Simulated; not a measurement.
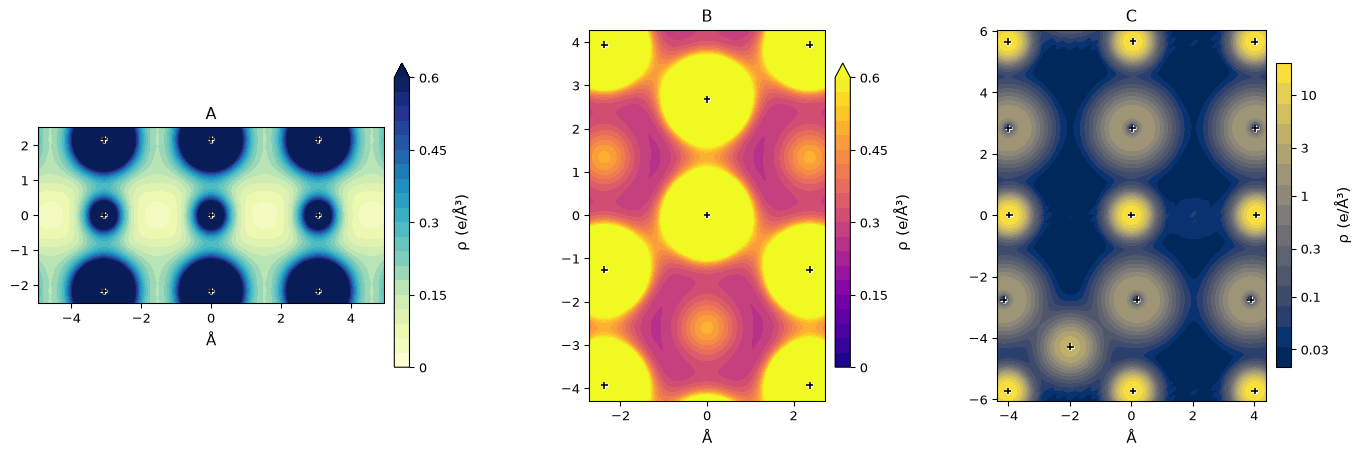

The valence electron density of 3 systems, each on a plane through atoms (crosses mark nuclei in the plane).

Method: DFT PBE, scalar-relativistic, plane waves, PAW.

System 1: Na8NCl8 (cell with a defect), the (101̄) plane of the calculation cell. Spin-polarised.

```
CELL_PARAMETERS angstrom
-5.69240 -5.69240 0.00000
0.00000 -5.69240 5.69240
-5.69240 0.00000 5.69240
ATOMIC_POSITIONS crystal
Na 0.00228 0.99493 0.50113
Na 0.49913 0.99789 0.50448
Na 0.00231 0.50111 0.50114
Na 0.49588 0.50117 0.50119
Na 0.00628 0.99771 0.99774
Na 0.49899 0.99779 0.99782
Na 0.00228 0.50110 0.99495
Na 0.49914 0.50443 0.99793
Cl 0.76041 0.25921 0.25924
Cl 0.22210 0.25908 0.25911
Cl 0.76051 0.72017 0.25937
Cl 0.25105 0.74985 0.24863
Cl 0.76051 0.25933 0.72022
Cl 0.25105 0.24860 0.74988
Cl 0.74981 0.74985 0.74988
Cl 0.25106 0.74987 0.74990
N 0.62637 0.12414 0.12420
```

System 2: AsH3, the (101) plane of the conventional cell. Space group Pm-3m; started from the Cu3Au (L1_2)_221 prototype, which need not be the ambient phase.

```
CELL_PARAMETERS angstrom
3.06634 0.00000 0.00000
0.00000 3.06634 0.00000
0.00000 0.00000 3.06634
ATOMIC_POSITIONS crystal
H 0.00000 0.50000 0.50000
H 0.50000 0.00000 0.50000
H 0.50000 0.50000 0.00000
As 0.00000 0.00000 0.00000
```

System 3: BW2, the (110) plane of the conventional cell. Space group I4/mcm; computed pressure about 5 GPa in this cell.

```
B W
1.0
     5.56800    0.00000    0.00000
     0.00000    5.56800    0.00000
     0.00000    0.00000    4.74400
B W
4 8
Direct
  0.00000 0.00000 0.25000
  0.50000 0.50000 0.75000
  0.00000 0.00000 0.75000
  0.50000 0.50000 0.25000
  0.16989 0.66989 0.00000
  0.66989 0.16989 0.50000
  0.33011 0.16989 0.00000
  0.83011 0.66989 0.50000
  0.83011 0.33011 0.00000
  0.33011 0.83011 0.50000
  0.16989 0.33011 0.50000
  0.66989 0.83011 0.00000
```

Match each panel to its system.

Panel A is system 2, AsH3: the plane holds H and As. As–H (2.17 Å): the density is about 0.38 e/Å³ at the midpoint. Panel B is system 3, BW2: the plane holds W. W–W (2.68 Å): the density is about 0.49 e/Å³ at the midpoint. Panel C is system 1, Na8NCl8: the plane holds Na, Cl and N. Na–N (2.50 Å): ρ is about 0.11 e/Å³ halfway.

Wall time of the runs: PBE cell relaxation (4 atoms), 12 s on one thread; PBE relaxation (2 runs, 6 to 17 atoms), 12 to 54 s each on 2 to 4 threads. They ran on various Intel Xeon processors. Launch command of the longest: `dft run input.yaml --threads 4 --pin off --max-ram 8192MiB --backend cpu --events-out ev --progress --plain --runs-dir out`. The times give a sense of scale, and aren't a controlled comparison. The hosts were shared with other jobs. The program was a development build.
